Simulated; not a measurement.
ZrSe2: single-point calculation (part 1 of 2)

System: ZrSe2 (P-3m1, 18 atoms in the cell).
Method: DFT PBE+D3(BJ), scalar-relativistic, plane waves, PAW, no spin polarisation.

The structure derives from an entry of the Crystallography Open Database. Figures and captions count atoms from 1; the log counts them from 0 in places.

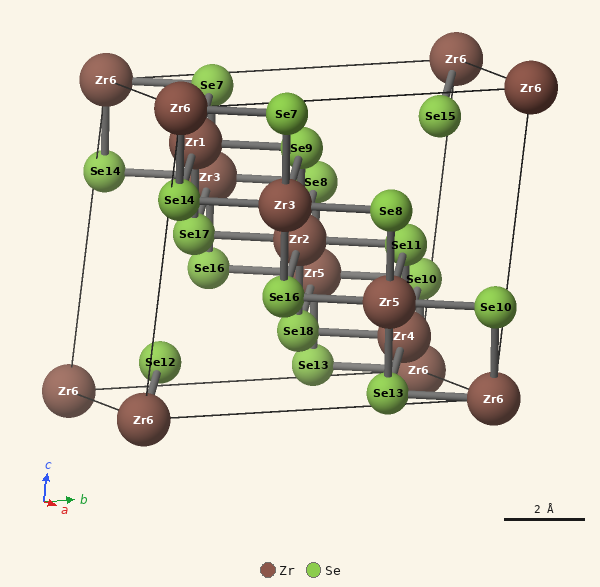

Figure 1. The structure as given in the input (ball-and-stick view of the cell of the calculation, seen slightly off an axis; atoms are numbered from 1 in the order of the input).

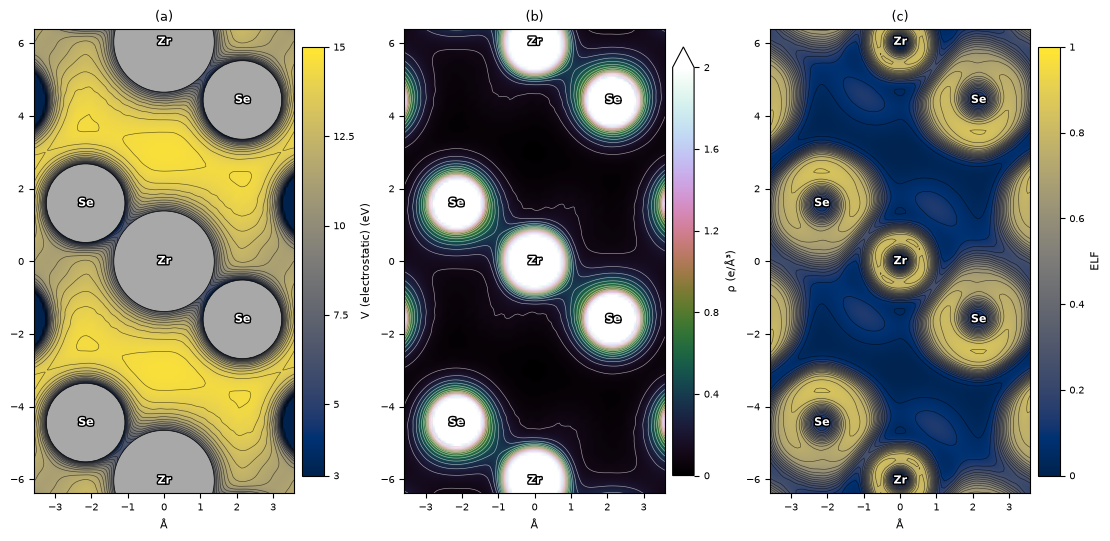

Figure 2. (a) electrostatic potential energy of an electron; (b) valence electron density; (c) ELF on the (011̄) plane of the calculation cell. Grey discs, where drawn, cover atomic cores. The section cuts through Zr and Se sites. Zr–Se (2.68 Å): ρ is about 0.39 e/Å³ halfway; the ELF is about 0.45 at the midpoint (a polar contact without a shared pair, in a metal). Away from the nuclei the density in this plane falls to 0.01 e/Å³ at its lowest. The strong features right at Zr lie inside the PAW spheres (semicore, d or f shells) and say nothing about bonding. Outside the cores the potential energy rises away from the atoms and is highest about 2.5 Å from the nearest atoms; outside the discs it spans about 11 eV, and its zero is arbitrary. The fields are those of the smooth PAW valence density.

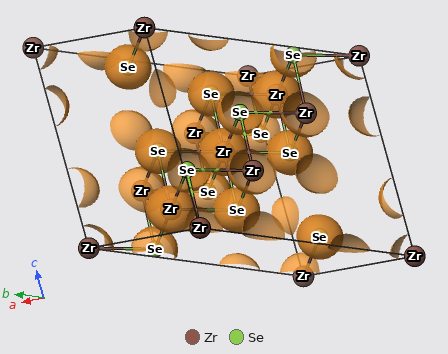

Figure 3. Isosurface of the valence pseudo-density at 0.8 e/Å³ (orange), seen at an oblique angle. Sticks mark near contacts. The outline is the calculation cell. At this value the density breaks into separate islands; it holds about 70 % of the electrons treated as valence (semicore included). It is pinched off along the Zr–Se (2.68 Å) contacts. On the grid the lowest density along these lines, outside the cores, is 0.39 e/Å³ (Zr–Se, 2.68 Å).

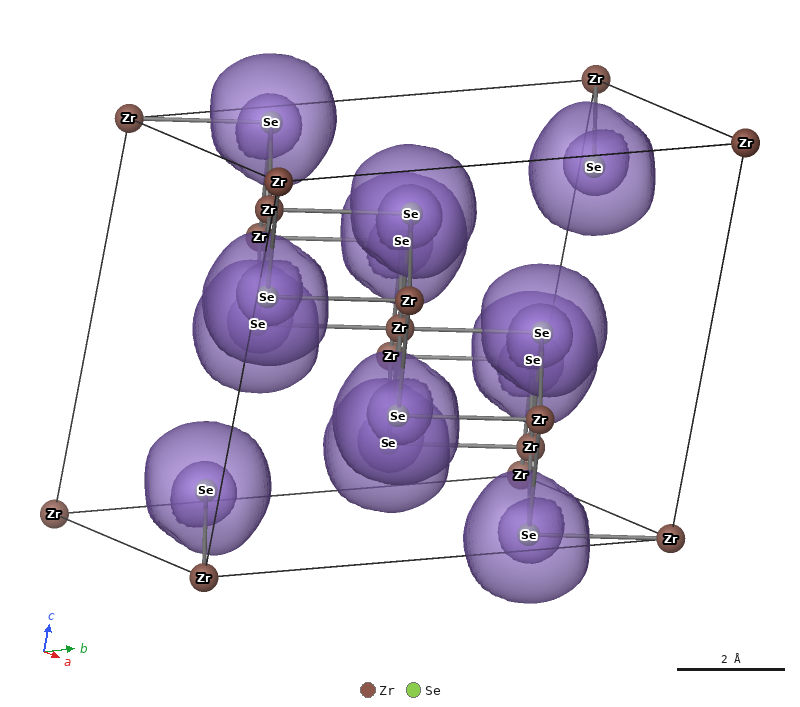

Figure 4. Isosurface of the electron localisation function at 0.7 (purple), seen slightly off an axis. Core shells and regions of very low density are left out. Sticks mark near contacts. The outline is the calculation cell. Along the contacts the grid gives the following. Zr–Se (2.68 Å): the ELF is about 0.45 at the midpoint (no shared pair; the contact is polar).

These pictures come from the run below.

The input
```yaml
crystal:
  lattice:
    - [0.0, -6.4711762353, 0.0]
    - [5.6042030122, -3.2355881177, 6.0364082707]
    - [-5.6042030122, -3.2355881177, 6.0364082707]
  atoms:
    - { symbol: Zr, position: [0.5, 0.1666666667, 0.8333333333] }
    - { symbol: Zr, position: [0.5, 0.5, 0.5] }
    - { symbol: Zr, position: [0.0, 0.3333333333, 0.6666666667] }
    - { symbol: Zr, position: [0.5, 0.8333333333, 0.1666666667] }
    - { symbol: Zr, position: [0.0, 0.6666666667, 0.3333333333] }
    - { symbol: Zr, position: [0.0, 0.0, 0.0] }
    - { symbol: Se, position: [0.0342930947, 0.2990402386, 0.9657069053] }
    - { symbol: Se, position: [0.0342930947, 0.632373572, 0.632373572] }
    - { symbol: Se, position: [0.5342930947, 0.4657069053, 0.7990402386] }
    - { symbol: Se, position: [0.0342930947, 0.9657069053, 0.2990402386] }
    - { symbol: Se, position: [0.5342930947, 0.7990402386, 0.4657069053] }
    - { symbol: Se, position: [0.5342930947, 0.132373572, 0.132373572] }
    - { symbol: Se, position: [0.9657069053, 0.7009597614, 0.0342930947] }
    - { symbol: Se, position: [0.9657069053, 0.0342930947, 0.7009597614] }
    - { symbol: Se, position: [0.4657069053, 0.867626428, 0.867626428] }
    - { symbol: Se, position: [0.9657069053, 0.367626428, 0.367626428] }
    - { symbol: Se, position: [0.4657069053, 0.2009597614, 0.5342930947] }
    - { symbol: Se, position: [0.4657069053, 0.5342930947, 0.2009597614] }
basis:
  ecutwfc: 420
  xc_grid: 2
kpoints:
  mp_grid: { grid: [5, 3, 3], shift: [0.0, 0.0, 0.0] }
hamiltonian:
  xc: pbe
  dispersion: d3bj
scf:
  occupations: { method: gaussian, width: 0.1 }
output:
  forces: true
  stress: true
  eigenvalues: true
  write_density: true
  write_potential: true
  elf: true
  volumetric_format: npy
```

Launched with:
```bash
dft run input.yaml --threads 2 --pin off --max-ram 5120MiB --backend cpu --events-out ev --progress --plain --runs-dir out
```

Log
```
Engine: dft, aarch64-unknown-linux-gnu
Pseudopotentials: kind: paw
Pseudopotential: Zr, paw, valence charge 12, recommended cutoff 420 eV (normal), Zr.paw
Pseudopotential: Se, paw, valence charge 16, recommended cutoff 420 eV (normal), Se.paw
Functional definition: PBE
  parameter kappa = 0.804
  parameter beta = 0.06672455060314922
  exchange = pbe_x(kappa = kappa, mu = beta*pi^2/3)
  correlation = pbe_c(beta = beta)
Crystal: 18 atoms, lattice volume = 437.830 Å³
Basis set: ecut = 420 eV, 8565 PW (Γ), exchange–correlation on 90×120×120 points (8 copies of the dense FFT grid, shifted against one another)
Bands: 159, of which v1, the nominal top of the filled ones, is band 132 counted from 1 (131 counted from 0)
Symmetry: 24 space group operations
Space group: P-3m1 (ITA 164), of the structure as read, at distance tolerance 7.6e-5 Å
k-points: 16 of 45
Non-local potential: Zr, projectors of the file, l = 0: 3, l = 1: 2, l = 2: 2, l = 3: 2
Non-local potential: Se, projectors of the file, l = 0: 2, l = 1: 2, l = 2: 3, l = 3: 1
PAW form: soft (Blöchl's): semilocal exchange-correlation on the pseudo side does not see the compensation charge
PAW one-centre angular grid: Zr, 590 points (default); XC on 64 Gauss nodes
PAW one-centre angular grid: Se, 590 points (default); XC on 64 Gauss nodes
Initial density: superposition of atomic densities (neutral atoms: chi_scale 0, normalization atom), corrected by the library's trained network
Initial wavefunctions: pseudopotential atomic-orbital guess
Functional: x = pbe(κ = 0.804, μ = 0.2195149727645171), c = pbe(β = 0.06672455060314922)
SCF iter   1: F=—  HF=-90763.306773 eV  |F-HF|=—  |Δ(HF+E_count)|=         —  Δρ=1.23e-3  dr2=9.39e-3  ethr=1.77e-3  ⟨swp⟩=5.4  Hψ=9817  notcnv=0  defer=25
preconditioner: auto → Kerker (q_TF=auto, 2.508 Å⁻¹)  [metal: Δε(μ)=0.041 eV  Ē_g=7.774 eV  σ=0.100 eV  W_gap=0.22  n_scr=126 (ndim 8)  ℏωp=17.4 eV  f_vac=0.031  D(μ)=1.02/eV (n_scr^D=0)]
SCF iter   2: F=—  HF=-90763.306357 eV  |F-HF|=—  |Δ(HF+E_count)|=   4.16e-4  Δρ=6.81e-4  dr2=2.04e-3  ethr=3.56e-6  ⟨swp⟩=2.0  Hψ=5040  notcnv=0  defer=27
SCF iter   3: F=—  HF=-90763.307165 eV  |F-HF|=—  |Δ(HF+E_count)|=   8.08e-4  Δρ=1.88e-4  dr2=3.26e-4  ethr=7.73e-7  ⟨swp⟩=2.0  Hψ=2868  notcnv=0  defer=27
SCF iter   4: F=—  HF=-90763.307214 eV  |F-HF|=—  |Δ(HF+E_count)|=   4.92e-5  Δρ=7.64e-5  dr2=6.88e-5  ethr=1.23e-7  ⟨swp⟩=2.7  Hψ=4321  notcnv=0  defer=27
SCF iter   5: F=—  HF=-90763.306983 eV  |F-HF|=—  |Δ(HF+E_count)|=   2.31e-4  Δρ=3.26e-5  dr2=1.48e-5  ethr=2.60e-8  ⟨swp⟩=2.0  Hψ=2992  notcnv=0  defer=27
SCF iter   6: F=—  HF=-90763.306985 eV  |F-HF|=—  |Δ(HF+E_count)|=   1.99e-6  Δρ=1.11e-5  dr2=1.08e-6  ethr=5.61e-9  ⟨swp⟩=3.0  Hψ=4241  notcnv=0  defer=27
SCF iter   7: F=-90763.306986 eV  HF=-90763.306986 eV  |F-HF|=2.15e-8  |Δ(HF+E_count)|=   4.69e-7  Δρ=3.09e-6  dr2=9.01e-8  ethr=3.79e-11  ⟨swp⟩=11.0  Hψ=17411  notcnv=0
SCF 1 converged in 7 iterations: F = -90763.306986 eV  dr2 = 9.01e-8
  greatest PAW one-centre occupation: 1.000 electrons in one spin orbital (limit 2), on the Se atom at site 17 (counted from 0), in its partial waves of l = 2
SCF converged after 7 iterations
Free energy (F): -90763.306986 eV
Harris-Foulkes:  -90763.306986 eV  (|F-HF|=2.15e-8)
Internal energy: -90763.301361 eV  (E = F + TS)
E sigma→0 (E₀):  -90763.304174 eV
Entropy (-TS):   -0.005624 eV (-0.312 meV/atom)
Fermi energy:    9.741352 eV
--- Per-component energies (eV) ---
  E_band       = -5167.711082
  E_kinetic    = 3427.595948
  E_local      = -33562.793946  (includes V_loc(G=0)·N_el)
  E_nonlocal   = -6683.518448
  E_hartree    = 15914.661307
  E_xc         = -2229.948143
  E_vxc        = -2335.868355  (∫ρ·V_xc dr)
  E_paw        = -40652.036569  (= ΣΔE_a)
  E_vpaw       = 2157.539661  (= ΣTr[D̂ρ^β])
  E_aug_tail   = -0.006962  (compensation charges beyond the density's cutoff)
  E_ewald      = -26969.951324
  E_disp       = -7.303224  (pairwise vdW)
  E_smearing   = -0.005624  (= −TS)
  E_closure    = 0.000000  (closes the sum)
  Σ components = -90763.306986   (vs F -90763.306986, Δ=0.00e0)
--- Forces (eV/Å), atoms counted from 1 ---
  atom   1  Zr    -0.00000000     0.00000000     0.00000000
  atom   2  Zr     0.00000000     0.00000000    -0.00000000
  atom   3  Zr    -0.00000000     0.00000000    -0.00000000
  atom   4  Zr    -0.00000000     0.00000000     0.00000000
  atom   5  Zr    -0.00000000    -0.00000000    -0.00000000
  atom   6  Zr    -0.00000000    -0.00000000    -0.00000000
  atom   7  Se     0.00000000    -0.00113046     0.00392238
  atom   8  Se     0.00000000    -0.00113046     0.00392238
  atom   9  Se     0.00000000    -0.00113046     0.00392238
  atom  10  Se     0.00000000    -0.00113046     0.00392238
  atom  11  Se     0.00000000    -0.00113046     0.00392238
  atom  12  Se     0.00000000    -0.00113046     0.00392238
  atom  13  Se    -0.00000000     0.00113046    -0.00392238
  atom  14  Se    -0.00000000     0.00113046    -0.00392238
  atom  15  Se    -0.00000000     0.00113046    -0.00392238
  atom  16  Se    -0.00000000     0.00113046    -0.00392238
  atom  17  Se    -0.00000000     0.00113046    -0.00392238
  atom  18  Se    -0.00000000     0.00113046    -0.00392238
  max |Σ_I F_I| component: 4.05e-18 eV/Å
--- Stress (GPa, compression-positive) ---
        0.014800      -0.000000      -0.000000
       -0.000000      -0.047755      -0.014431
       -0.000000      -0.014431      -0.008579
  P = ⅓ Tr σ = -0.0138 GPa (-0.138 kbar)
--- Band table (eV; the first three rows and the last of 16) ---
```

Timing: the PBE+D3(BJ) single point behind this (18 atoms in its input) took 44 s of wall time on 2 threads of Arm Neoverse V2, with a peak memory of 1.5 GiB. The host was shared, and the program was a development build.
